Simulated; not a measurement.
## Geometry relaxation, with input and output: Te

- system: Te (P3₁21, 3 atoms in the cell)
- method: DFT PBE+D3(BJ), scalar-relativistic, plane waves, PAW, no spin polarisation

The structure derives from an entry of the Crystallography Open Database. Figures and captions count atoms from 1; the log counts them from 0 in places.

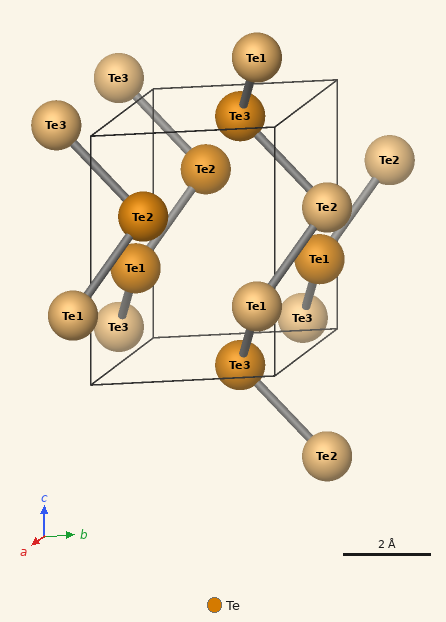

Figure 1. The input geometry (ball-and-stick view of the cell of the calculation, seen slightly off an axis; neighbours outside the cell are drawn fainter; atoms are numbered from 1 in the order of the input). An atom can appear more than once, as a periodic image.

Key numbers

| quantity | value |
| --- | --- |
| outcome | converged |
| space group (tolerance 0.01 Å) | P3₁21 (152) |
| electrons treated | 48 |
| free energy | −20941.1869 eV |
| Fermi energy | 9.695 eV |
| gap on the k-point mesh | 0.04 eV by band count, under the smearing |
| pressure | −0.01 GPa |
| final volume | 96.36 Å³ |
| largest force (length of the vector) at the end | 0.003 eV/Å |
| final cell | a = 4.319 Å, b = 4.319 Å, c = 5.966 Å, α = 90.00°, β = 90.00°, γ = 120.00° |
| hardware | 1 thread of Arm Neoverse V1, 24 GiB of memory available, shared host |
| wall time | 71 s |
| peak memory | 0.53 GiB |

The input
```yaml
crystal:
  lattice:
    - [4.3186088774, 0.0, 0.0]
    - [-2.1593044387, 3.7400249969, 0.0]
    - [0.0, 0.0, 5.9657427861]
  atoms:
    - { symbol: Te, position: [0.2847388753, 0.0, 0.3333333333] }
    - { symbol: Te, position: [0.0, 0.2847388753, 0.6666666667] }
    - { symbol: Te, position: [0.7152611247, 0.7152611247, 0.0] }
basis:
  ecutwfc: 420
kpoints:
  mp_grid: { grid: [12, 12, 8] }
hamiltonian:
  xc: pbe
  dispersion: d3bj
scf:
  occupations: { method: gaussian, width: 0.1 }
output:
  forces: true
  stress: true
  eigenvalues: true
  write_density: true
  write_potential: true
  elf: true
  volumetric_format: npy
relax:
  adjacent_minimum: "off"
  f_tol: 0.005
  max_steps: 80
  cell: { stress_tol: 0.05 }
```

Launch command:
```bash
dft run input.yaml --threads 1 --pin off --max-ram 2560MiB --backend cpu --events-out ev --progress --plain --runs-dir out
```

Log
```
Engine: dft, aarch64-unknown-linux-gnu
Pseudopotentials: kind: paw
Pseudopotential: Te, paw, valence charge 16, recommended cutoff 420 eV (normal), Te.paw
Functional definition: PBE
  parameter kappa = 0.804
  parameter beta = 0.06672455060314922
  exchange = pbe_x(kappa = kappa, mu = beta*pi^2/3)
  correlation = pbe_c(beta = beta)
Crystal: 3 atoms, lattice volume = 96.357 Å³
Basis set: ecut = 420 eV, 1897 PW (Γ), exchange–correlation on 60×60×80 points (8 copies of the dense FFT grid, shifted against one another)
Bands: 29, of which v1, the nominal top of the filled ones, is band 24 counted from 1 (23 counted from 0)
Symmetry: 6 space group operations
Space group: P3121 (ITA 152), of the structure as read, at distance tolerance 4.6e-5 Å
k-points: 131 of 1152 (time reversal used)
Non-local potential: Te, projectors of the file, l = 0: 2, l = 1: 2, l = 2: 2, l = 3: 2
PAW form: soft (Blöchl's): semilocal exchange-correlation on the pseudo side does not see the compensation charge
PAW one-centre angular grid: Te, 590 points (default); XC on 64 Gauss nodes
Initial density: superposition of atomic densities (neutral atoms: chi_scale 0, normalization atom), corrected by the library's trained network
Initial wavefunctions: pseudopotential atomic-orbital guess
Functional: x = pbe(κ = 0.804, μ = 0.2195149727645171), c = pbe(β = 0.06672455060314922)
SCF iter   1: F=—  HF=-20941.188911 eV  |F-HF|=—  |Δ(HF+E_count)|=         —  Δρ=1.61e-3  dr2=1.78e-3  ethr=1.77e-3  ⟨swp⟩=7.2  Hψ=17184  notcnv=0
preconditioner: auto → Resta (q_TF=auto, 2.429 Å⁻¹)  ε∞=4.4  [insulator: Δε(μ)=0.209 eV  Ē_g=8.712 eV  σ=0.100 eV  W_gap=0.52  n_scr=22 (ndim 8)  ℏωp=16.0 eV  f_vac=0.016  D(μ)=0.05/eV (n_scr^D=0)  ε∞_Penn≈4.4]
SCF iter   2: F=—  HF=-20941.186613 eV  |F-HF|=—  |Δ(HF+E_count)|=   2.30e-3  Δρ=8.71e-4  dr2=4.23e-4  ethr=3.70e-6  ⟨swp⟩=2.5  Hψ=8174  notcnv=0
SCF iter   3: F=—  HF=-20941.186884 eV  |F-HF|=—  |Δ(HF+E_count)|=   2.71e-4  Δρ=3.37e-4  dr2=7.35e-5  ethr=8.81e-7  ⟨swp⟩=3.0  Hψ=7019  notcnv=0
SCF iter   4: F=—  HF=-20941.186943 eV  |F-HF|=—  |Δ(HF+E_count)|=   5.85e-5  Δρ=6.90e-5  dr2=3.59e-6  ethr=1.53e-7  ⟨swp⟩=2.0  Hψ=4874  notcnv=0
SCF iter   5: F=—  HF=-20941.186944 eV  |F-HF|=—  |Δ(HF+E_count)|=   1.18e-6  Δρ=1.35e-5  dr2=1.21e-7  ethr=7.48e-9  ⟨swp⟩=2.0  Hψ=6839  notcnv=0
SCF iter   6: F=-20941.186944 eV  HF=-20941.186944 eV  |F-HF|=4.75e-9  |Δ(HF+E_count)|=   1.32e-7  Δρ=2.50e-6  dr2=4.83e-9  ethr=2.08e-10  ⟨swp⟩=12.9  Hψ=27333  notcnv=0
SCF 1 converged in 6 iterations: F = -20941.186944 eV  dr2 = 4.83e-9
  greatest PAW one-centre occupation: 0.998 electrons in one spin orbital (limit 2), on the Te atom at site 2 (counted from 0), in its partial waves of l = 2
relax step   1: F+E_penalty+E_count = -20941.18694400 eV  Δ(F+E_penalty+E_count) = +0.000e0 eV  max|allowed force component| = 3.000e-3 eV/Å  Δτ_max = 0.0000 Å  P = -0.010 GPa  Ω = 96.357 Å³  (6 SCF iters, dr2 threshold 1.00e-7 eV, accepted)
Initial density: handed on by an earlier stage of this run
Initial wavefunctions: pseudopotential atomic-orbital guess (no wavefunctions were taken with the density)
iter 1 solved again at ethr=1.77e-7 eV; its pass at ethr=3.10e-3 eV (dr2=8.50e-5 eV) is discarded
SCF iter   1: F=—  HF=-20941.186939 eV  |F-HF|=—  |Δ(HF+E_count)|=         —  Δρ=2.83e-6  dr2=5.96e-9  ethr=1.77e-7  ⟨swp⟩=3.5  Hψ=26865  notcnv=0
eigensolver tolerance schedule: the retry pair's looser diagonalisation over-reported the residual by 14259.48 of it (diagonalisation noise at 4.39 of the residual, at the tolerance the schedule requests for it); recorded, not acted on — ethr = c·dr2/N_el stays at c = 1.0e-1
preconditioner: auto → Resta (q_TF=auto, 2.429 Å⁻¹)  ε∞=4.4  [insulator: Δε(μ)=0.213 eV  Ē_g=8.711 eV  σ=0.100 eV  W_gap=0.54  n_scr=22 (ndim 8)  ℏωp=16.0 eV  f_vac=0.014  D(μ)=0.05/eV (n_scr^D=0)  ε∞_Penn≈4.4]
SCF iter   2: F=—  HF=-20941.186944 eV  |F-HF|=—  |Δ(HF+E_count)|=   4.80e-6  Δρ=1.36e-6  dr2=1.95e-9  ethr=1.24e-11  ⟨swp⟩=3.5  Hψ=8696  notcnv=0
SCF iter   3: F=—  HF=-20941.186944 eV  |F-HF|=—  |Δ(HF+E_count)|=   2.37e-9  Δρ=8.11e-7  dr2=7.48e-10  ethr=4.06e-12  ⟨swp⟩=2.0  Hψ=4560  notcnv=0
SCF iter   4: F=-20941.186944 eV  HF=-20941.186944 eV  |F-HF|=1.46e-11  |Δ(HF+E_count)|=   1.42e-9  Δρ=1.12e-7  dr2=1.33e-11  ethr=1.00e-12  ⟨swp⟩=6.9  Hψ=20826  notcnv=0
SCF 2 converged in 4 iterations: F = -20941.186944 eV  dr2 = 1.33e-11
relax step   2: F+E_penalty+E_count = -20941.18694400 eV  Δ(F+E_penalty+E_count) = -2.110e-9 eV  max|allowed force component| = 3.003e-3 eV/Å  Δτ_max = 0.0000 Å  P = -0.010 GPa  Ω = 96.357 Å³  stress off target by 2.85e-2 GPa  SCF on the basis re-selected at this cell (its energy is not comparable with the rows above)  (4 SCF iters)
```

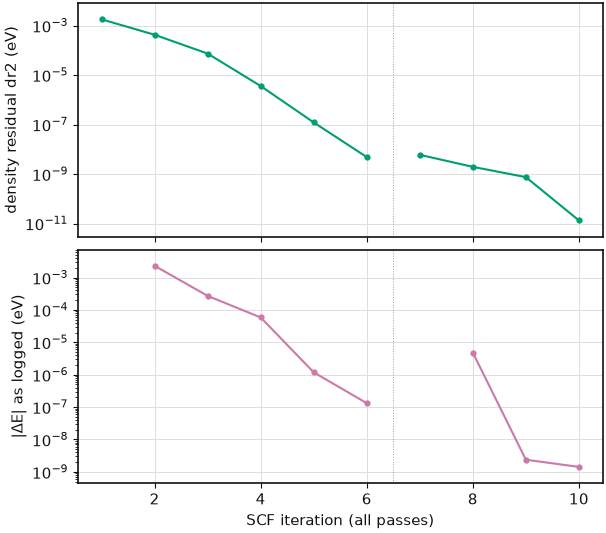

Figure 2. Convergence of the self-consistent field: density residual dr2 and size of the energy change against the SCF iteration. The dotted lines part the SCF passes of the relaxation: geometry steps, rejected trials and re-solves on a re-selected basis. The passes take 6 and 4 iterations.

```
basis re-selected at this cell: Δ(F+E_penalty+E_count) = -2.110e-9 eV, ΔP = -0.000 GPa vs the last step (what re-selecting the basis moved, of the pressure what is left beyond the Pulay correction that the steps carried, after the strain that the cell walked since its last selection, with what the two solves' SCF thresholds leave and, on support functions, any second-order correction that the steps lacked; it is no measure of the basis error at this ecutwfc). This SCF's stress stands 2.85e-2 GPa from its target on what of the cell is left free (relax.cell.stress_tol is 5.00e-2 GPa) and its largest allowed force component is 3.00e-3 eV/Å (relax.f_tol is 5.00e-3 eV/Å): within both
SCF converged after 4 iterations
Free energy (F): -20941.186944 eV
Harris-Foulkes:  -20941.186944 eV  (|F-HF|=1.46e-11)
Internal energy: -20941.186680 eV  (E = F + TS)
E sigma→0 (E₀):  -20941.186812 eV
Entropy (-TS):   -0.000264 eV (-0.088 meV/atom)
Fermi energy:    9.694970 eV
--- Per-component energies (eV) ---
  E_band       = -762.276140
  E_kinetic    = 541.077188
  E_local      = -3627.056854  (includes V_loc(G=0)·N_el)
  E_nonlocal   = -931.370078
  E_hartree    = 2352.577520
  E_xc         = -372.866269
  E_vxc        = -312.268141  (∫ρ·V_xc dr)
  E_paw        = -13985.734335  (= ΣΔE_a)
  E_vpaw       = -1137.812666  (= ΣTr[D̂ρ^β])
  E_aug_tail   = -0.000635  (compensation charges beyond the density's cutoff)
  E_ewald      = -4916.443795
  E_disp       = -1.369424  (pairwise vdW)
  E_smearing   = -0.000264  (= −TS)
  E_closure    = 0.000000  (closes the sum)
  Σ components = -20941.186944   (vs F -20941.186944, Δ=0.00e0)
--- Forces (eV/Å), atoms counted from 1 ---
  atom   1  Te     0.00300274    -0.00000000     0.00000000
  atom   2  Te    -0.00150137     0.00260045    -0.00000000
  atom   3  Te    -0.00150137    -0.00260045     0.00000000
  max |Σ_I F_I| component: 6.51e-18 eV/Å
--- Stress (GPa, compression-positive) ---
       -0.028459       0.000000      -0.000000
        0.000000      -0.028459       0.000000
       -0.000000       0.000000       0.026604
  P = ⅓ Tr σ = -0.0101 GPa (-0.101 kbar)
--- Band table (eV; the first three rows and the last of 131) ---
  k-point 0: bands = ["-27.8474", "-27.8474", "-27.8071", "-27.8071", "-27.8063", "-27.7440", "-27.6899", "-27.6899", "-27.6895", "-27.6628", "-27.6564", "-27.6564", "-27.6321", "-27.6211", "-27.6211", "-4.2303", "-0.8607", "-0.8607", "6.7204", "7.0605", "7.0605", "7.8821", "7.8821", "8.5044", "10.6508", "10.6508", "11.3395", "14.5595", "14.5595"]
  k-point 1: bands = ["-27.8547", "-27.8387", "-27.8106", "-27.8067", "-27.8027", "-27.7470", "-27.6911", "-27.6897", "-27.6884", "-27.6625", "-27.6566", "-27.6566", "-27.6307", "-27.6239", "-27.6188", "-4.1734", "-1.5886", "-0.1060", "6.6830", "6.7438", "7.1901", "7.9385", "8.0594", "8.5311", "10.5152", "10.5406", "11.1734", "14.1226", "15.1104"]
  k-point 2: bands = ["-27.8600", "-27.8294", "-27.8131", "-27.8081", "-27.7968", "-27.7552", "-27.6918", "-27.6901", "-27.6868", "-27.6618", "-27.6572", "-27.6571", "-27.6272", "-27.6264", "-27.6176", "-4.0034", "-2.2556", "0.6135", "6.1899", "6.8080", "7.1574", "8.1118", "8.3811", "8.6095", "10.2239", "10.2766", "10.7760", "13.7297", "15.0763"]
  k-point 130: bands = ["-27.8626", "-27.8129", "-27.8129", "-27.8100", "-27.7751", "-27.7751", "-27.6935", "-27.6935", "-27.6812", "-27.6649", "-27.6561", "-27.6561", "-27.6383", "-27.6383", "-27.6038", "-2.0993", "-2.0993", "-0.8742", "4.2236", "4.2587", "4.2587", "8.7761", "9.6518", "9.6518", "9.6874", "10.5774", "10.5774", "15.7483", "16.0537"]
--- Relaxed structure (1 steps of the walk, 1 accepted, 1 SCFs on fresh bases) ---
  F+E_penalty+E_count = -20941.18694400 eV   max|allowed force component| = 3.003e-3 eV/Å   (the final SCF, on the basis selected at the relaxed cell)
  cell:  # Å, volume = 96.3569 Å³
    - [4.318608877436144, 0.0, 0.0]
    - [-2.159304438718072, 3.7400249968686983, 0.0]
    - [0.0, 0.0, 5.9657427861]
  atoms:
    - { symbol: Te, position: [0.2847388753, 0.0, 0.3333333333333333] }
    - { symbol: Te, position: [0.0, 0.2847388753, 0.6666666666666666] }
    - { symbol: Te, position: [0.7152611247, 0.7152611247, 0.0] }
```

Trajectory as extended XYZ (Å, eV, eV/Å), 2 frames, from step=1 to step=2
```
3
Lattice="4.3186 0.0000 0.0000 -2.1593 3.7400 0.0000 0.0000 0.0000 5.9657" Properties=species:S:1:pos:R:3:forces:R:3 step=1 energy=-20941.18694 pressure_GPa=-0.01
Te    1.2297    0.0000    1.9886    0.0030   0.0000   0.0000
Te   -0.6148    1.0649    3.9772   -0.0015   0.0026   0.0000
Te    1.5445    2.6751    0.0000   -0.0015  -0.0026   0.0000
3
Lattice="4.3186 0.0000 0.0000 -2.1593 3.7400 0.0000 0.0000 0.0000 5.9657" Properties=species:S:1:pos:R:3:forces:R:3 step=2 energy=-20941.18694 pressure_GPa=-0.01
Te    1.2297    0.0000    1.9886    0.0030   0.0000   0.0000
Te   -0.6148    1.0649    3.9772   -0.0015   0.0026   0.0000
Te    1.5445    2.6751    0.0000   -0.0015  -0.0026   0.0000
```

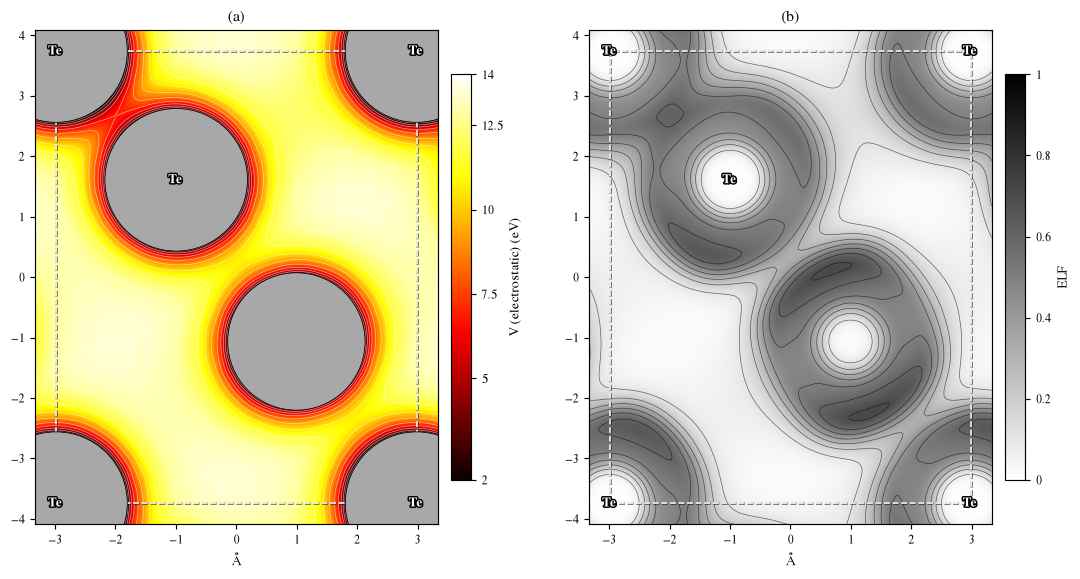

Figure 3. (a) electrostatic potential energy of an electron; (b) ELF on the (110) plane of the conventional cell. Grey discs, where drawn, cover atomic cores. Te–Te (2.91 Å): the ELF peaks at about 0.60 between the atoms. Outside the cores the potential energy rises away from the atoms and is highest about 2.6 Å from the nearest atoms; outside the discs it spans about 11 eV, and its zero is arbitrary. The plotted fields are those of the smooth pseudo-waves, so they aren't physical inside the PAW spheres.

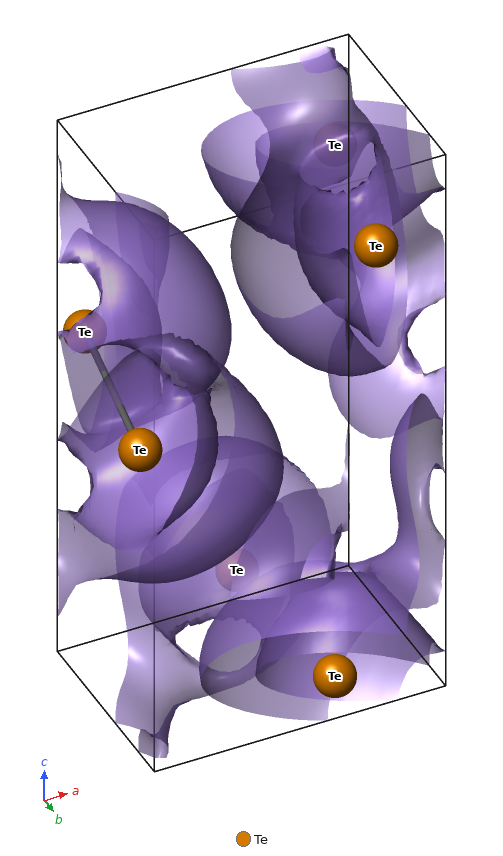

Figure 4. Isosurface of the electron localisation function at 0.5 (purple), seen at an oblique angle. Core shells and regions of very low density are left out. Sticks mark near contacts. The outline is the cell set on symmetry axes. Profiles from the grid: Te–Te (2.91 Å): the ELF peaks at about 0.60 between the atoms.
